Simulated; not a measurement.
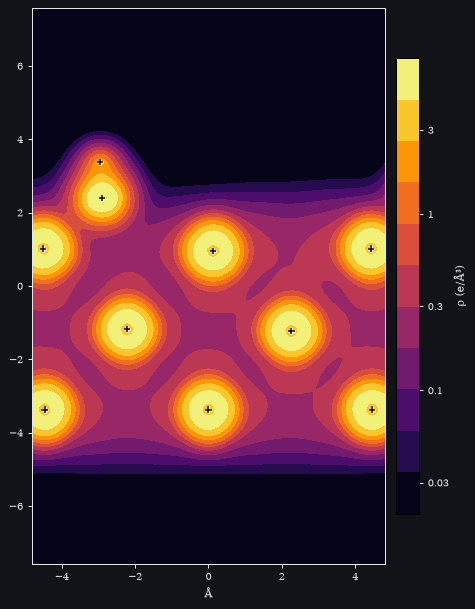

The valence electron density on a plane through atoms (crosses mark nuclei in the plane).

Level of theory: DFT PBE+D3(BJ), scalar-relativistic, plane waves, PAW.

Candidates:
A. W (slab), a = 5.47 Å, b = 5.47 Å, c = 23.35 Å, α = 90.00°, β = 90.00°, γ = 109.47°. Not relaxed (largest force 1.2 eV/Å).
B. GeSe, a = 5.59 Å, b = 5.59 Å, c = 5.59 Å, α = 90.00°, β = 90.00°, γ = 90.00°. Space group Fm-3m; a cell that goes back to a database of computed crystals (as listed there, or changed since), not necessarily the ambient phase.
C. HW$_{12}$O (slab), a = 5.47 Å, b = 5.47 Å, c = 23.35 Å, α = 90.00°, β = 90.00°, γ = 109.47°. Computed without spin polarisation.

Question: Which system is this?

Answer: Candidate C: HW$_{12}$O on the (110) plane of the calculation cell, a cut from vacuum to vacuum, which holds W, O and H. O–H (0.97 Å): ρ at the midpoint is about 3.8 e/Å³. W–O (2.12 Å): the density is about 0.6 e/Å³ at the midpoint.

Time and hardware: 3 timed runs behind this (inputs of 2 to 14 atoms) took 5.6 to 27 s of wall time each, on 1 to 8 threads of Arm Neoverse N1 or Intel Xeon Platinum 8488C (Sapphire Rapids). The hosts were shared, and the program was a development build.
